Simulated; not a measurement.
A series of calculations on Ga2Cu

Part 1: Vibrations

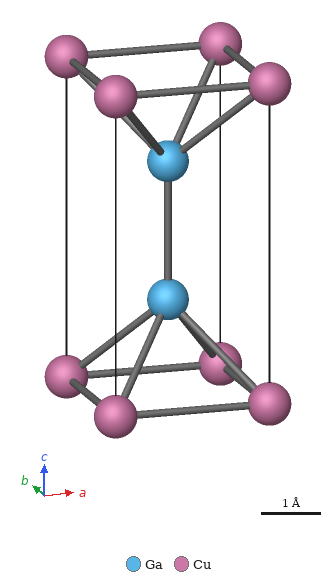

Normal modes of solid Ga$_{2}$Cu at 0.98 times its rest volume, at the zone centre. Style: ball-and-stick. Shown: the cell of the calculation, slightly off an axis.

Level of theory: DFT LDA, scalar-relativistic, plane waves, PAW.

The input:
```yaml
crystal:
  lattice:
    - [2.7499575015, 0.0, 0.0]
    - [0.0, 2.7499575015, 0.0]
    - [0.0, 0.0, 5.6446041769]
  atoms:
    - { symbol: Ga, position: [0.5, 0.5, 0.2840289377] }
    - { symbol: Ga, position: [0.5, 0.5, 0.7159710623] }
    - { symbol: Cu, position: [0.0, 0.0, 0.0] }
basis:
  ecutwfc: 420
kpoints:
  mp_grid: { grid: [16, 16, 8] }
hamiltonian:
  xc: lda
scf:
  occupations: { method: fermi_dirac, width: 0.15 }
output:
  eigenvalues: true
phonons:
  method: dfpt
  eigenvectors: true
```

Run as
```bash
dft run input.yaml --threads 1 --pin off --max-ram 3072MiB --backend cpu --events-out ev --progress --plain --runs-dir out
```

The frequencies depend somewhat on the k-mesh and the smearing.

### Give the spectrum at this point.

The calculation's cell holds 3 atoms, so there are 6 optical modes, in 4 levels. The optical modes span E_g + E_u + A₂u + A₁g. No level is unstable.

| level | symmetry | frequency (cm⁻¹) | activity |
| --- | --- | --- | --- |
| 1 | E_g | 77 | Raman-active |
| 2 | E_u | 159 | infrared-active |
| 3 | A₂u | 205 | infrared-active |
| 4 | A₁g | 256 | Raman-active |

In this calculation the crystal has no gap, so free carriers would screen its infrared response.

The modes drawn as arrows (one member of each degenerate set):

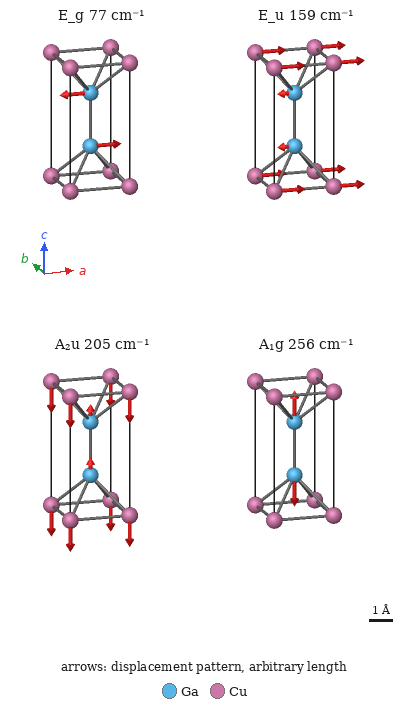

Part 2: Vibrations

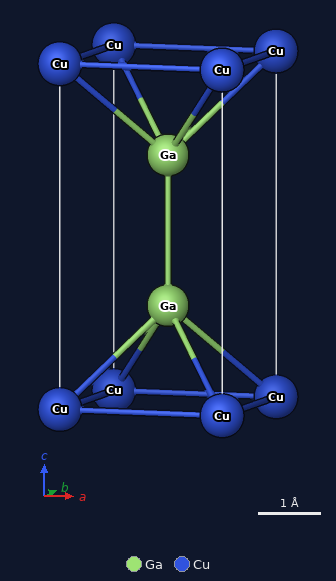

Lattice vibrations of solid Ga2Cu at 1.02 times its rest volume, space group P4/mmm (No. 123), at the zone centre. Style: ball-and-stick. Shown: the cell of the calculation, slightly off an axis.

The calculation used DFT LDA, scalar-relativistic, plane waves, PAW.

Input file:
```yaml
crystal:
  lattice:
    - [2.7941399216, 0.0, 0.0]
    - [0.0, 2.7941399216, 0.0]
    - [0.0, 0.0, 5.690668044]
  atoms:
    - { symbol: Ga, position: [0.5, 0.5, 0.2822891939] }
    - { symbol: Ga, position: [0.5, 0.5, 0.7177108061] }
    - { symbol: Cu, position: [0.0, 0.0, 0.0] }
basis:
  ecutwfc: 420
kpoints:
  mp_grid: { grid: [16, 16, 8] }
hamiltonian:
  xc: lda
scf:
  occupations: { method: fermi_dirac, width: 0.15 }
output:
  eigenvalues: true
phonons:
  method: dfpt
  eigenvectors: true
```

Launched with:
```bash
dft run input.yaml --threads 1 --pin off --max-ram 3072MiB --backend cpu --events-out ev --progress --plain --runs-dir out
```

The frequencies depend somewhat on the k-mesh and the smearing.

**Give the spectrum at this point.**

The calculation's cell holds 3 atoms, so there are 6 optical modes, in 4 levels. The optical modes span E_g + E_u + A₂u + A₁g. No level is unstable.

| level | symmetry | frequency (cm⁻¹) | activity |
| --- | --- | --- | --- |
| 1 | E_g | 73 | Raman-active |
| 2 | E_u | 147 | infrared-active |
| 3 | A₂u | 190 | infrared-active |
| 4 | A₁g | 238 | Raman-active |

In this calculation the crystal has no gap, so free carriers would screen its infrared response.

The modes drawn as arrows (one member of each degenerate set):

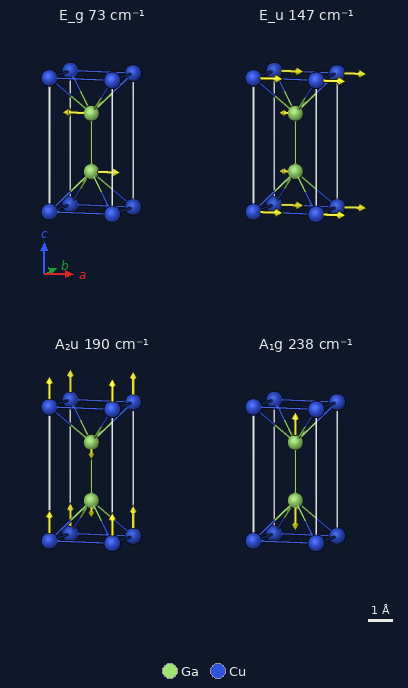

Part 3: One mode

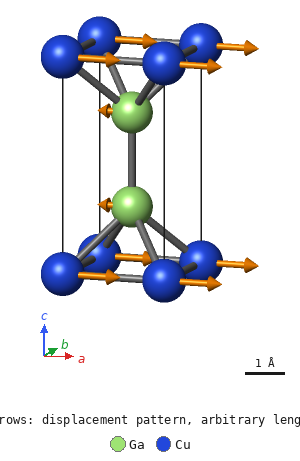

One vibrational mode of crystalline Ga2Cu at the zone centre. The orange arrows are the displacements of the atoms (eigenvector over the root of the mass), of arbitrary overall length and sign. Style: ball-and-stick. Shown: the cell of the calculation, slightly off an axis.

All numbers below come from DFT LDA, scalar-relativistic, plane waves, PAW.

Input
```yaml
crystal:
  lattice:
    - [2.772158692, 0.0, 0.0]
    - [0.0, 2.772158692, 0.0]
    - [0.0, 0.0, 5.667913398]
  atoms:
    - { symbol: Ga, position: [0.5, 0.5, 0.2831728104] }
    - { symbol: Ga, position: [0.5, 0.5, 0.7168271896] }
    - { symbol: Cu, position: [0.0, 0.0, 0.0] }
basis:
  ecutwfc: 420
kpoints:
  mp_grid: { grid: [16, 16, 8] }
hamiltonian:
  xc: lda
scf:
  occupations: { method: fermi_dirac, width: 0.15 }
output:
  eigenvalues: true
phonons:
  method: dfpt
  eigenvectors: true
```

Run as
```bash
dft run input.yaml --threads 1 --pin off --max-ram 3072MiB --backend cpu --events-out ev --progress --plain --runs-dir out
```

The frequencies depend somewhat on the k-mesh and the smearing.

Q: Describe the mode and give its frequency.

A: This is the E_u mode (doubly degenerate; one member of the set is drawn) at 153 cm⁻¹, optical level 2 of 4, counted from below, infrared-active by symmetry. The Cu sublattice moves against the Ga sublattice, along a; the kinetic energy is shared as Cu 69 %, Ga 31 %. In this calculation the crystal has no gap, so free carriers would screen its infrared response.

Cost: 3 timed runs behind this (LDA phonon) needed 4.3 to 4.9 min of wall time each, on one thread of Arm Neoverse V1. The hosts were shared, and the program was a development build.
